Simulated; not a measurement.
**Energy of GaP along an even scaling of the cell**

System: GaP (P6₃mc, 4 atoms in the cell).
Method: Kohn-Sham DFT of a periodic cell, r2SCAN with D4, built-in PAW, no spin polarisation.

The 5 runs differ only in the geometry, by an even scaling of the cell at fixed fractional positions. The structure derives from a Materials Project entry.

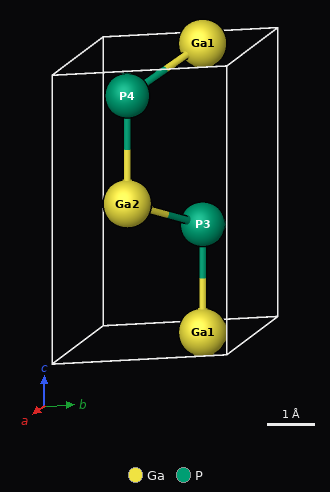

Figure 1. The structure of run 3 (ball-and-stick view of the cell of the calculation, seen slightly off an axis; atoms are numbered from 1 in the order of the input).

### Input of run 3
```yaml
crystal:
  lattice:
    - [3.867161473, 0.0, 0.0]
    - [-1.9335807365, 3.3490600762, 0.0]
    - [0.0, 0.0, 6.3748739041]
  atoms:
    - { symbol: Ga, position: [0.3333333333, 0.6666666667, 5.449e-05] }
    - { symbol: Ga, position: [0.6666666667, 0.3333333333, 0.50005449] }
    - { symbol: P, position: [0.3333333333, 0.6666666667, 0.37394551] }
    - { symbol: P, position: [0.6666666667, 0.3333333333, 0.87394551] }
hamiltonian:
  xc: r2scan
  pseudopotentials: { kind: paw }
  dispersion: d4
kpoints:
  mp_grid: { grid: [8, 8, 4] }
scf:
  occupations: { method: fermi_dirac, width: 0.05 }
output:
  forces: true
  stress: true
  eigenvalues: true
```

Command:
```bash
dft run input.yaml --threads 2 --pin off --max-ram 5120MiB --backend cpu --events-out ev --progress --plain --runs-dir out
```

Lattice vectors (Å) and fractional positions of run 3:
```
   3.867161    0.000000    0.000000
  -1.933581    3.349060    0.000000
   0.000000    0.000000    6.374874
Ga  0.333333  0.666667  0.000054
Ga  0.666667  0.333333  0.500054
P   0.333333  0.666667  0.373946
P   0.666667  0.333333  0.873946
```

Run 2 differs from it as follows:
```diff
-    - [3.867161473, 0.0, 0.0]
-    - [-1.9335807365, 3.3490600762, 0.0]
-    - [0.0, 0.0, 6.3748739041]
+    - [3.8417188846, 0.0, 0.0]
+    - [-1.9208594423, 3.3270261483, 0.0]
+    - [0.0, 0.0, 6.33293273]
```

### Results, with one run withheld

| run | volume per atom (Å³) | free energy per atom, from the lowest run given (meV) | pressure (GPa) | gap on the mesh (eV) |
| --- | --- | --- | --- | --- |
| 1 | 19.831 | 0.00 | 0.85 | 1.75 |
| 2 | 20.236 | ? | ? | ? |
| 3 | 20.641 | 4.73 | −2.60 | 1.68 |
| 4 | 21.046 | 13.16 | −4.06 | 1.63 |
| 5 | 21.450 | 25.09 | −5.36 | 1.57 |

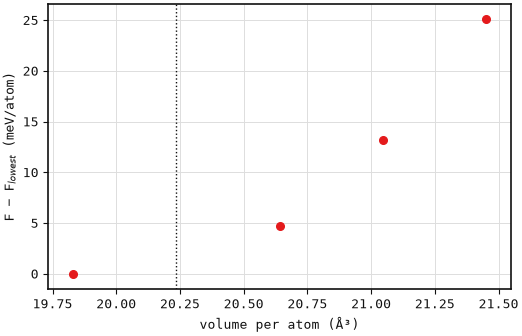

Figure 2. Free energy per atom of the runs given; the dotted line marks run 2.

Fit the runs given and predict run 2.

A quadratic polynomial in V^(−2/3) (the Birch–Murnaghan form), fitted to the 4 runs given, misses them by under 0.01 meV per atom. With x = V^(−2/3) − 0.13253 Å⁻², it reads F = 6.1998 − 4262.9 x + 6.8108e+05 x² (meV per atom). At run 2 it gives 0.20 meV per atom, and the run itself gives 0.19. The slope of the fit gives a pressure −dF/dV of −0.96 GPa there, and the run prints −0.97 GPa. The fit has its minimum at 20.014 Å³ per atom, where V d²F/dV² gives 89.2 GPa. Cell shape and fractional positions are held, so this is the stiffness under even scaling; the relaxed bulk modulus wasn't computed. The gap on the mesh goes, without turning, from 1.75 eV in run 1 to 1.57 eV in run 5; run 2 has 1.74 eV. These are gaps of this functional on this mesh, which can miss the band edges; they aren't the measured gap.

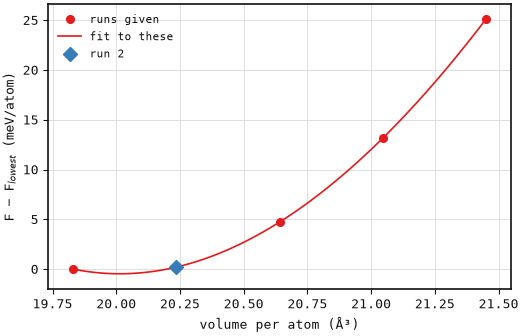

Figure 3. The fit and the withheld run.

### Output, shortened to warnings, some set-up lines, iterations and results (run 2)
```
Basis set: ecut = 500 eV, 2033 PW (Γ), exchange–correlation on 120×120×192 points (64 copies of the dense FFT grid, shifted against one another)
Symmetry: 12 space group operations
k-points: 30 of 256 (time reversal used)
Initial density: superposition of atomic densities (neutral atoms: chi_scale 0, normalization atom), corrected by the library's trained network
[...]
SCF iter   1: F=—  HF=-9101.493866 eV  |F-HF|=—  |Δ(HF+E_count)|=         —  Δρ=8.88e-3  dr2=3.80e-2  dr2_τ=1.47e-2  ethr=1.77e-3  ⟨swp⟩=6.1  Hψ=3317  notcnv=0
SCF iter   2: F=—  HF=-9101.512392 eV  |F-HF|=—  |Δ(HF+E_count)|=   1.85e-2  Δρ=2.14e-3  dr2=2.14e-3  dr2_τ=1.94e-4  ethr=1.05e-4  ⟨swp⟩=2.7  Hψ=1594  notcnv=0
SCF iter   3: F=—  HF=-9101.511254 eV  |F-HF|=—  |Δ(HF+E_count)|=   1.14e-3  Δρ=1.97e-3  dr2=1.32e-3  dr2_τ=2.49e-5  ethr=5.94e-6  ⟨swp⟩=2.0  Hψ=1208  notcnv=0
SCF iter   4: F=—  HF=-9101.511386 eV  |F-HF|=—  |Δ(HF+E_count)|=   1.33e-4  Δρ=3.02e-4  dr2=4.31e-5  dr2_τ=1.79e-6  ethr=3.66e-6  ⟨swp⟩=1.0  Hψ=660  notcnv=0
SCF iter   5: F=—  HF=-9101.511404 eV  |F-HF|=—  |Δ(HF+E_count)|=   1.76e-5  Δρ=5.65e-5  dr2=2.21e-6  dr2_τ=2.26e-7  ethr=1.20e-7  ⟨swp⟩=2.0  Hψ=860  notcnv=0
SCF iter   6: F=-9101.511406 eV  HF=-9101.511406 eV  |F-HF|=5.53e-9  |Δ(HF+E_count)|=   2.22e-6  Δρ=7.21e-6  dr2=6.64e-8  dr2_τ=1.24e-9  ethr=2.78e-10  ⟨swp⟩=5.3  Hψ=3719  …
SCF 1 converged in 6 iterations: F = -9101.511406 eV  dr2 = 6.64e-8
SCF converged after 6 iterations
Free energy (F): -9101.511406 eV
Harris-Foulkes:  -9101.511406 eV  (|F-HF|=5.53e-9)
Internal energy: -9101.511406 eV  (E = F + TS)
E sigma→0 (E₀):  -9101.511406 eV
Fermi energy:    7.860184 eV
--- Per-component energies (eV) ---
  E_band       = -135.239714
  E_kinetic    = 371.036497
  E_local      = -4410.147740  (includes V_loc(G=0)·N_el)
  E_nonlocal   = 920.985492
  E_hartree    = 2043.364601
  E_xc         = -241.977780
  E_vxc        = -249.652779  (∫ρ·V_xc dr)
  E_paw        = -5159.764866  (= ΣΔE_a)
  E_vpaw       = -866.221790  (= ΣTr[D̂ρ^β])
  E_aug_tail   = -0.000085  (compensation charges beyond the density's cutoff)
  E_vtau       = 12.019733  (kinetic-family band-sum trace: ∫τ·v_τ [+ j·A + Jᵃ·Aᵃ] dr)
  E_ewald      = -2622.936358
  E_disp       = -0.583343  (pairwise vdW)
  E_core_change = -1.487824  (= ΣΔE_core)
  E_smearing   = -0.000000  (= −TS)
  E_closure    = -0.000000  (closes the sum)
  Σ components = -9101.511406   (vs F -9101.511406, Δ=0.00e0)
--- Forces (eV/Å), atoms counted from 1 ---
  atom   1  Ga     0.00000000    -0.00000000     0.00158088
  atom   2  Ga     0.00000000     0.00000000     0.00158088
  atom   3  P      0.00000000    -0.00000000    -0.00163779
  atom   4  P      0.00000000     0.00000000    -0.00163779
  max |Σ_I F_I| component: 1.14e-4 eV/Å
--- Stress (GPa, compression-positive) ---
       -0.982938       0.000000       0.000000
        0.000000      -0.982938       0.000000
        0.000000       0.000000      -0.935604
  P = ⅓ Tr σ = -0.9672 GPa (-9.672 kbar)
```

Time and hardware: 5 timed runs behind this (r2SCAN+D4 single point; inputs of 4 atoms) took 2.6 to 2.7 s of wall time each (median 2.6 s), on 2 threads of AMD EPYC 9R45 (Zen 5). The hosts were shared, so the times are rough. The program was a development build.
